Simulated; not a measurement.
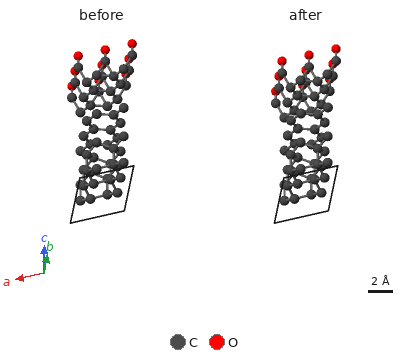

The structure of a slab of composition C9O (cut from the P6_3/mmc phase) before (left) and after (right) a constrained relaxation, at one scale.

A ball-and-stick model of the 2 × 3 repeat of the cell, outlined in the plane, without the vacuum, seen from a free direction.

Case: CO put at a bridge C-C site. The slab is the (0 0 1) face of C with CO on it. 4 atoms are held fixed.

Method: DFT PBEsol, scalar-relativistic, plane waves, PAW. Settings: plane-wave cutoff 420 eV; k-point mesh 12 × 12 × 1; occupations gaussian; smearing width 0.05 eV; no spin polarisation; dipole correction; atoms relaxed in a fixed cell; force threshold 0.03 eV/Å; at most 70 steps.

> Describe what moved and what it gained.

A C atom moves most: 0.55 Å along the normal (−c). Largest moves by element: C 0.55 Å, O 0.51 Å. The cell doesn't change. Near-neighbour distances that change, for instance: C–O 1.150 → 1.188 Å, C–C 1.575 → 1.544 Å, C–C 1.443 → 1.455 Å. The energy falls by 0.106 eV per cell of the calculation in 7 accepted moves (8 points after the start). Largest force component left free by the constraints: 4.3 eV/Å at the start, 0.0062 eV/Å at the end. 1 step only repeated the SCF at the same geometry.

Limits of the set-up: the periodic images lie only 2.5 Å apart, so the values are limited by the cell's size.

The PBEsol relaxation behind this (10 atoms in its input) took 52 s (wall time) on 2 threads of Intel Xeon 6975P-C (Granite Rapids), with a peak memory of 0.51 GiB. Command: `dft run input.yaml --threads 2 --pin off --max-ram 5120MiB --backend cpu --events-out ev --progress --plain --runs-dir out`. The host was shared, so the time is rough. The program was a development build.
